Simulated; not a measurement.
## Field-gradient calculation, with input and output: SiO2

System: SiO2 (P3₁21, 9 atoms in the cell).
Method: DFT, PBE, plane waves, PAW, no spin polarisation.

The structure derives from an entry of the Crystallography Open Database. Some settings of this run were made unusual or wrong on purpose.

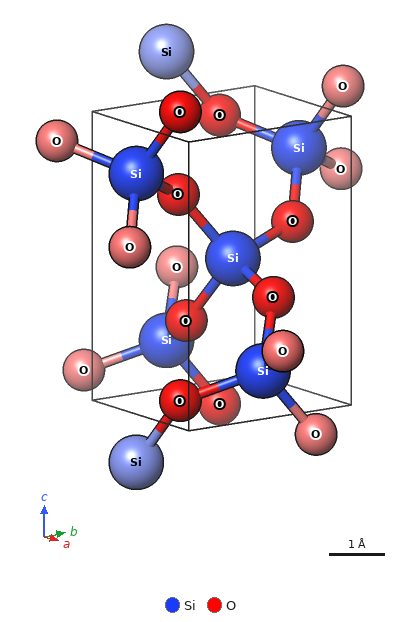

The input geometry (ball-and-stick view of the cell of the calculation, seen slightly off an axis; neighbours outside the cell are drawn fainter).

**The input**
```yaml
crystal:
  lattice:
    - [4.775, 0.0, 0.0]
    - [-2.3875, 4.1352713031, 0.0]
    - [0.0, 0.0, 5.3046]
  atoms:
    - { symbol: Si, position: [0.457, 0.0, 0.8333333333] }
    - { symbol: Si, position: [0.0, 0.457, 0.1666666667] }
    - { symbol: Si, position: [0.543, 0.543, 0.5] }
    - { symbol: O, position: [0.408, 0.2881, 0.7300335] }
    - { symbol: O, position: [0.2881, 0.408, 0.2699665] }
    - { symbol: O, position: [0.7119, 0.1199, 0.0633668333] }
    - { symbol: O, position: [0.592, 0.8801, 0.6032998333] }
    - { symbol: O, position: [0.8801, 0.592, 0.3967001667] }
    - { symbol: O, position: [0.1199, 0.7119, 0.9366331667] }
kpoints:
  mp_grid: { grid: [7, 6, 7] }
scf:
  occupations: { method: fermi_dirac, width: 0.02 }
  max_iter: 60
hamiltonian:
  xc: pbe
  pseudopotentials: { kind: paw, frozen_core: stored }
output:
  forces: true
  stress: true
  populations: true
  efg: { quadrupole_moments_barn: { O: -0.02558 } }
```

Run on 4 threads of Intel Xeon @ 2.50GHz (Skylake/Cascade Lake), 64 GiB of memory available, shared host.

Launched with:
```bash
dft run input.yaml --threads 4 --pin off --max-ram 8192MiB --backend cpu --events-out ev --progress --plain --runs-dir out
```

**What the program printed**
```
Warning: crystal.symmetry: narrowed to the stabiliser of the k-point mesh — unitary ops 6 → 1; excluded 5 operations that carry a point of the 7×6×7 mesh (shift [0, 0, 0]) off the mesh (the run samples exactly the mesh kpoints.mp_grid names, as under crystal.symmetry.detect: false, and its converged state has the mesh's symmetry, not the crystal's; ε∞, the Born charges and the force constants of a linear response (`dielectric:` by the response, `phonons.method: dfpt`) are averaged over those of the crystal's operations that the state keeps within a tolerance, where `mesh_tensors`, `unaveraged_element` or `gamma_mean_max_change_ev_ang2` stands beside them; a row that `dielectric.field_direction` solves alone is averaged likewise, with nothing beside; a Γ-centred mesh of equal divisions is mapped onto itself by every operation and keeps the whole group, as does a half-shifted one under kpoints.further_shifts: images)
Engine: dft, x86_64-unknown-linux-gnu
Pseudopotentials: kind: paw
Pseudopotential: Si, paw, valence charge 4, recommended cutoff 420 eV (normal), Si.paw
Pseudopotential: O, paw, valence charge 6, recommended cutoff 420 eV (normal), O.paw
Functional definition: PBE
  parameter kappa = 0.804
  parameter beta = 0.06672455060314922
  exchange = pbe_x(kappa = kappa, mu = beta*pi^2/3)
  correlation = pbe_c(beta = beta)
Crystal: 9 atoms, lattice volume = 104.744 Å³
Basis set: ecut = 420 eV, 2003 PW (Γ), exchange–correlation on 64×64×72 points (8 copies of the dense FFT grid, shifted against one another)
Bands: 33, of which v1, the nominal top of the filled ones, is band 24 counted from 1 (23 counted from 0)
Symmetry: 1 space group operations
k-points: 148 of 294 (time reversal used)
Non-local potential: Si, projectors of the file, l = 0: 2, l = 1: 2, l = 2: 2
Non-local potential: O, projectors of the file, l = 0: 2, l = 1: 2, l = 2: 1
PAW form: soft (Blöchl's): semilocal exchange-correlation on the pseudo side does not see the compensation charge
PAW one-centre angular grid: Si, 110 points (default); XC on 64 Gauss nodes
PAW one-centre angular grid: O, 110 points (default); XC on 64 Gauss nodes
Initial density: superposition of atomic densities (neutral atoms: chi_scale 0, normalization atom), corrected by the library's trained network
Initial wavefunctions: pseudopotential atomic-orbital guess
Functional: x = pbe(κ = 0.804, μ = 0.2195149727645171), c = pbe(β = 0.06672455060314922)
SCF iter   1: F=—  HF=-5321.904342 eV  |F-HF|=—  |Δ(HF+E_count)|=         —  Δρ=1.17e-3  dr2=4.57e-4  ethr=1.77e-3  ⟨swp⟩=7.0  Hψ=25630  notcnv=0  defer=21
preconditioner: auto → Resta (q_TF=auto, 2.396 Å⁻¹)  ε∞=3.1  [insulator: Δε(μ)=6.241 eV  Ē_g=17.231 eV  σ=0.020 eV  W_gap=1.00  n_scr=22 (ndim 8)  ℏωp=25.1 eV  f_vac=0.072  D(μ)=0.00/eV (n_scr^D=0)  ε∞_Penn≈3.1]
SCF iter   2: F=—  HF=-5321.907666 eV  |F-HF|=—  |Δ(HF+E_count)|=   3.32e-3  Δρ=6.02e-4  dr2=1.03e-4  ethr=9.53e-7  ⟨swp⟩=3.0  Hψ=12222  notcnv=0  defer=424
SCF iter   3: F=—  HF=-5321.908198 eV  |F-HF|=—  |Δ(HF+E_count)|=   5.32e-4  Δρ=2.20e-4  dr2=1.83e-5  ethr=2.14e-7  ⟨swp⟩=2.0  Hψ=7788  notcnv=0  defer=424
SCF iter   4: F=—  HF=-5321.908297 eV  |F-HF|=—  |Δ(HF+E_count)|=   9.88e-5  Δρ=5.22e-5  dr2=1.87e-6  ethr=3.80e-8  ⟨swp⟩=2.0  Hψ=8011  notcnv=0  defer=424
SCF iter   5: F=—  HF=-5321.908299 eV  |F-HF|=—  |Δ(HF+E_count)|=   2.21e-6  Δρ=2.38e-5  dr2=3.74e-7  ethr=3.89e-9  ⟨swp⟩=2.0  Hψ=7123  notcnv=0  defer=424
SCF iter   6: F=-5321.908300 eV  HF=-5321.908300 eV  |F-HF|=1.12e-8  |Δ(HF+E_count)|=   7.63e-7  Δρ=3.10e-6  dr2=7.19e-9  ethr=2.08e-10  ⟨swp⟩=11.1  Hψ=23341  notcnv=0
SCF 1 converged in 6 iterations: F = -5321.908300 eV  dr2 = 7.19e-9
  greatest PAW one-centre occupation: 0.865 electrons in one spin orbital (limit 2), on the O atom at site 6 (counted from 0), in its partial waves of l = 0
```

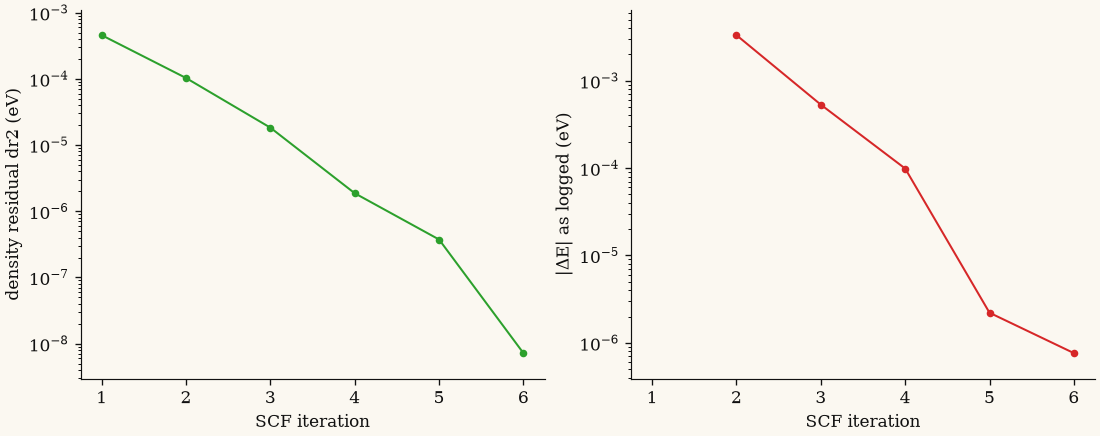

Convergence of the self-consistent field: density residual dr2 and size of the energy change against the SCF iteration. The residual falls at every step.

```
SCF converged after 6 iterations
Free energy (F): -5321.908300 eV
Harris-Foulkes:  -5321.908300 eV  (|F-HF|=1.12e-8)
Internal energy: -5321.908300 eV  (E = F + TS)
E sigma→0 (E₀):  -5321.908300 eV
Fermi energy:    6.442208 eV
--- Per-component energies (eV) ---
  E_band       = -167.664407
  E_kinetic    = 1213.732160
  E_local      = -2768.683100  (includes V_loc(G=0)·N_el)
  E_nonlocal   = 362.297116
  E_hartree    = 984.808322
  E_xc         = -614.966466
  E_vxc        = -714.134279  (∫ρ·V_xc dr)
  E_paw        = -2494.411143  (= ΣΔE_a)
  E_vpaw       = -230.509317  (= ΣTr[D̂ρ^β])
  E_aug_tail   = 0.015661  (compensation charges beyond the density's cutoff)
  E_ewald      = -2004.700850
  E_smearing   = -0.000000  (= −TS)
  E_closure    = -0.000000  (closes the sum)
  Σ components = -5321.908300   (vs F -5321.908300, Δ=0.00e0)
--- Forces (eV/Å), atoms counted from 1 ---
  atom   1  Si     0.13711902     0.00000625    -0.00000909
  atom   2  Si    -0.06854887     0.11874366    -0.00000082
  atom   3  Si    -0.06855651    -0.11873078    -0.00000136
  atom   4  O     -0.39544913     0.06540080     0.14786112
  atom   5  O      0.25435606    -0.30978054    -0.14785871
  atom   6  O      0.14110725    -0.37518467     0.14785501
  atom   7  O      0.14110810     0.37514984    -0.14786378
  atom   8  O      0.25433185     0.30978133     0.14786154
  atom   9  O     -0.39546636    -0.06538397    -0.14784388
  max |Σ_I F_I| component: 1.92e-6 eV/Å
--- Stress (GPa, compression-positive) ---
       11.029057       0.000044      -0.000021
        0.000044      11.029080      -0.000002
       -0.000021      -0.000009      10.646219
  P = ⅓ Tr σ = 10.9015 GPa (109.015 kbar)
--- PAW observables at the nuclei: V_zz in 10²¹ V/m², potentials from the cell's mean, atoms counted from 1 ---
  atom   1  Si V_zz =    -0.750652   η = 0.7203   by run symmetry: allowed
            electrostatic potential = -1356.135603 V   contact ρ = none
  atom   2  Si V_zz =    -0.750655   η = 0.7203   by run symmetry: allowed
            electrostatic potential = -1356.135606 V   contact ρ = none
  atom   3  Si V_zz =    -0.750651   η = 0.7202   by run symmetry: allowed
            electrostatic potential = -1356.135599 V   contact ρ = none
  atom   4  O  V_zz =    +8.863941   η = 0.2778   by run symmetry: allowed   C_q = -5.4825 MHz
            electrostatic potential = -620.290665 V   contact ρ = none
  atom   5  O  V_zz =    +8.863945   η = 0.2778   by run symmetry: allowed   C_q = -5.4825 MHz
            electrostatic potential = -620.290674 V   contact ρ = none
  atom   6  O  V_zz =    +8.863859   η = 0.2778   by run symmetry: allowed   C_q = -5.4825 MHz
            electrostatic potential = -620.290504 V   contact ρ = none
  atom   7  O  V_zz =    +8.863976   η = 0.2778   by run symmetry: allowed   C_q = -5.4826 MHz
            electrostatic potential = -620.290645 V   contact ρ = none
  atom   8  O  V_zz =    +8.863998   η = 0.2778   by run symmetry: allowed   C_q = -5.4826 MHz
            electrostatic potential = -620.290675 V   contact ρ = none
  atom   9  O  V_zz =    +8.863857   η = 0.2778   by run symmetry: allowed   C_q = -5.4825 MHz
            electrostatic potential = -620.290517 V   contact ρ = none
--- Band table (eV; the first three rows and the last of 148) ---
  k-point 0: bands = ["-16.2398", "-14.6103", "-14.6103", "-13.9161", "-13.9161", "-13.8708", "-4.7195", "-4.7195", "-2.1657", "-1.9573", "-1.8452", "-1.8452", "0.2342", "0.2342", "0.6883", "0.8578", "1.9067", "1.9067", "2.0549", "2.2415", "2.2439", "2.2439", "3.0726", "3.0726", "9.5360", "12.7277", "12.7277", "13.7087", "13.7087", "14.6653", "15.3712", "15.6479", "15.6479"]
  k-point 1: bands = ["-16.1957", "-14.9362", "-14.3262", "-13.9243", "-13.9016", "-13.8747", "-5.1897", "-4.1699", "-2.2431", "-1.9948", "-1.9687", "-1.6648", "0.1192", "0.4097", "0.6875", "0.9580", "1.8376", "1.9043", "1.9121", "2.0848", "2.2433", "2.3106", "3.0754", "3.1553", "9.7562", "12.5268", "12.8972", "13.3671", "13.8980", "14.5340", "15.1986", "15.4058", "15.7680"]
  k-point 2: bands = ["-16.0659", "-15.2718", "-14.1148", "-13.9234", "-13.8864", "-13.8854", "-5.5318", "-3.6026", "-2.4175", "-2.1037", "-2.0408", "-1.4801", "0.1562", "0.5302", "0.7205", "1.1511", "1.6051", "1.6475", "1.8905", "1.9031", "2.1410", "2.4982", "3.1602", "3.1612", "10.3455", "12.5064", "12.8131", "12.8261", "14.0204", "14.1560", "15.1591", "15.1844", "15.6213"]
  k-point 147: bands = ["-15.7909", "-15.0705", "-14.5529", "-14.0338", "-13.9823", "-13.9167", "-4.8970", "-3.9322", "-2.6558", "-2.0124", "-1.7753", "-1.3681", "0.0108", "0.4383", "0.5690", "1.0431", "1.2506", "1.7215", "1.8916", "2.0736", "2.3717", "2.5697", "2.9975", "3.2170", "11.4740", "12.7985", "13.1491", "13.5025", "13.7746", "14.2195", "14.5302", "15.0226", "15.4847"]
--- Löwdin populations: 9 sites ---
  site symbol       q [e]
     0     Si      2.2061
     1     Si      2.2061
     2     Si      2.2061
     3      O      6.7880
     4      O      6.7880
     5      O      6.7880
     6      O      6.7880
     7      O      6.7880
     8      O      6.7880
  spilling = 0.013616 (of n_electrons = 48.000000)
```

**File populations.tsv**
```
# site	symbol	l	j	q
# orbitals = lowdin
# n_electrons = 48.000000
# spilling = 0.013616
0	Si	0_3S	-	0.685658
0	Si	1_3P	-	1.520451
1	Si	0_3S	-	0.685658
1	Si	1_3P	-	1.520451
2	Si	0_3S	-	0.685657
2	Si	1_3P	-	1.520449
3	O	0_2S	-	1.602273
3	O	1_2P	-	5.185744
4	O	0_2S	-	1.602273
4	O	1_2P	-	5.185745
5	O	0_2S	-	1.602273
5	O	1_2P	-	5.185741
6	O	0_2S	-	1.602273
6	O	1_2P	-	5.185744
7	O	0_2S	-	1.602273
7	O	1_2P	-	5.185744
8	O	0_2S	-	1.602273
8	O	1_2P	-	5.185742
```

**Outcome**

| quantity | value |
| --- | --- |
| outcome | converged |
| space group (tolerance 0.01 Å) | P3₁21 (152) |
| electrons treated | 48 |
| free energy | −5321.9083 eV |
| Fermi energy | 6.442 eV |
| gap on the k-point mesh | 6.24 eV |
| pressure | 10.90 GPa |
| field gradient V_zz (10²¹ V/m²) | Si −0.75, Si −0.75, Si −0.75, O 8.86, O 8.86, O 8.86, O 8.86, O 8.86 (the first 8 of 9 sites) |
| largest force (length of the vector), held atoms and coordinates included | 0.427 eV/Å |
| wall time | 18 s (CPU time 66 s) |
| peak memory | 0.72 GiB |

The input was spoiled on purpose: a mesh that breaks the symmetry (`kpoints.mp_grid.grid`). It hardly changed the energy here: the run converged to that of the sound run within 1 meV per atom. Warnings of the run: the k-point mesh lowers the symmetry that the run can use.
